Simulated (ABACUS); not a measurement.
**A series of single points on ZrO₂**

System: ZrO₂ (3 atoms in the cell).
Method: Kohn-Sham DFT of a periodic cell, PBE, PseudoDojo NC SR 0.4.1 PBE standard, no spin polarisation (ABACUS 3.10.1).

The 7 runs differ only in the geometry, by an even scaling of the cell at fixed fractional positions. The structure derives from a Materials Project entry.

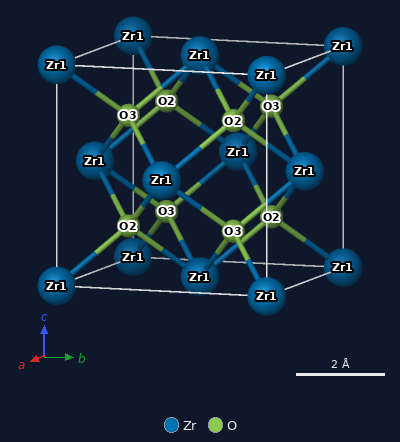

Figure 1. The structure of run 4 (ball-and-stick view of the cell 4 times as large as that of the calculation, set on its symmetry axes, seen slightly off an axis; atoms are numbered from 1 in the order of the input).

## The input of run 4
```
INPUT_PARAMETERS
suffix              ZrO2
calculation         scf
basis_type          pw
pseudo_dir          ./
symmetry            1
dft_functional      pbe
ecutwfc             84
pseudo_rcut         10
nspin               1
nbands              16
ks_solver           dav
smearing_method     fd
smearing_sigma      0.00367493
scf_thr             1e-08
scf_nmax            100
mixing_type         broyden
mixing_beta         0.7
cal_force           1
cal_stress          1
kpar                4
```

## File STRU of run 4
```
ATOMIC_SPECIES
Zr 91.2240 Zr.upf
O 15.9990 O.upf

LATTICE_CONSTANT
1.8897261246

LATTICE_VECTORS
0.0000000000 2.5450727058 2.5450727058
2.5450727058 0.0000000000 2.5450727058
2.5450727058 2.5450727058 0.0000000000

ATOMIC_POSITIONS
Direct

Zr
0.0
1
0.0000000000 0.0000000000 0.0000000000 1 1 1

O
0.0
2
0.7500000000 0.7500000000 0.7500000000 1 1 1
0.2500000000 0.2500000000 0.2500000000 1 1 1
```

## File KPT of run 4
```
K_POINTS
0
Gamma
9 9 9 0 0 0
```

Command:
```bash
OMP_NUM_THREADS=1 mpirun -np 4 abacus > log
```

Run 5 differs from it as follows:
```diff
-0.0000000000 2.5450727058 2.5450727058
-2.5450727058 0.0000000000 2.5450727058
-2.5450727058 2.5450727058 0.0000000000
+0.0000000000 2.5619279831 2.5619279831
+2.5619279831 0.0000000000 2.5619279831
+2.5619279831 2.5619279831 0.0000000000
```

## Results, with one run withheld

```tsv
run	volume per atom (Å³)	free energy per atom, from the lowest run given (meV)	pressure (GPa)	gap on the mesh (eV)
1	10.331	47.87	20.84	3.59
2	10.551	23.74	14.36	3.53
3	10.770	8.06	8.51	3.47
4	10.990	0.00	3.24	3.42
5	11.210	?	?	?
6	11.430	3.82	−5.80	3.30
7	11.650	14.43	−9.67	3.25
```

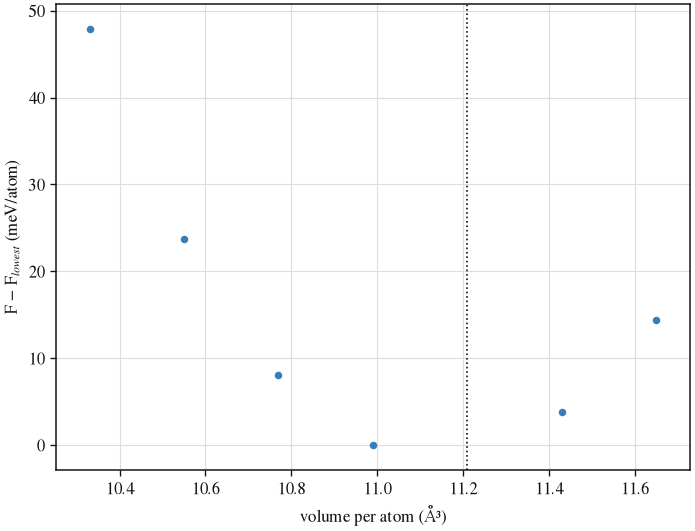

Figure 2. Free energy per atom of the runs given; the dotted line marks run 5.

Fit the runs given and predict run 5.

A cubic polynomial in V^(−2/3) (the Birch–Murnaghan form), fitted to the 6 runs given, misses them by at most 0.02 meV per atom. With x = V^(−2/3) − 0.20295 Å⁻², it reads F = 1.2751 + 2273.6 x + 4.6211e+05 x² + 2.4275e+05 x³ (meV per atom). At run 5 it gives −1.20 meV per atom, and the run itself gives −1.19. The slope of the fit gives a pressure −dF/dV of −1.47 GPa there, and the run prints −1.52 GPa. The two needn't agree exactly: the fit is approximate, and the printed stress carries an error of its own. The fit has its minimum at 11.140 Å³ per atom, where V d²F/dV² gives 237 GPa: the bulk modulus at this level, since symmetry fixes the shape and the positions. The gap on the mesh goes, without turning, from 3.59 eV in run 1 to 3.25 eV in run 7; run 5 has 3.36 eV. These are gaps of this functional on this mesh, which can miss the band edges; they aren't the measured gap.

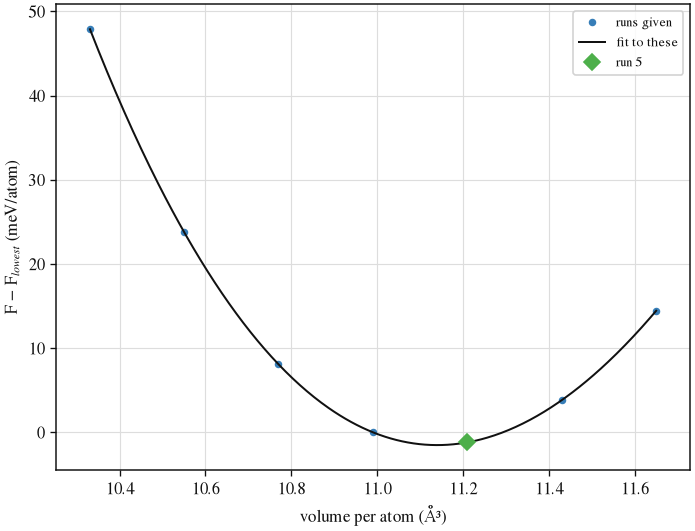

Figure 3. The fit and the withheld run.

## Some lines of the output (run 5)
```
[...]
 E_Fermi        1.0440285417         14.2047370414
 E_Fermi        1.0545604261         14.3480306808
 E_Fermi        1.0376715903         14.1182462808
 E_Fermi        1.0194401677         13.8701950503
 E_Fermi        1.0211187312         13.8930330787
 E_Fermi        1.0236928883         13.9280562828
 E_Fermi        1.0236100769         13.9269295755
 E_Fermi        1.0235824843         13.9265541599
 E_KS(sigma->0) -167.8136623783      -2283.2220105926
 E_Fermi        1.0235984703         13.9267716608
 final etot is -2283.2220106 eV
 EFERMI = 13.926771661 eV
 TOTAL-PRESSURE: -15.218698 KBAR
 !FINAL_ETOT_IS -2283.2220105925857752 eV
```

Run times: 7 timed runs behind this (PBE equation of state; inputs of 3 atoms) took 12 to 15 s of wall time each (median 13 s), on 4 MPI ranks of Intel Xeon Platinum 8259CL (Skylake/Cascade Lake). The hosts were shared, so the times are rough.
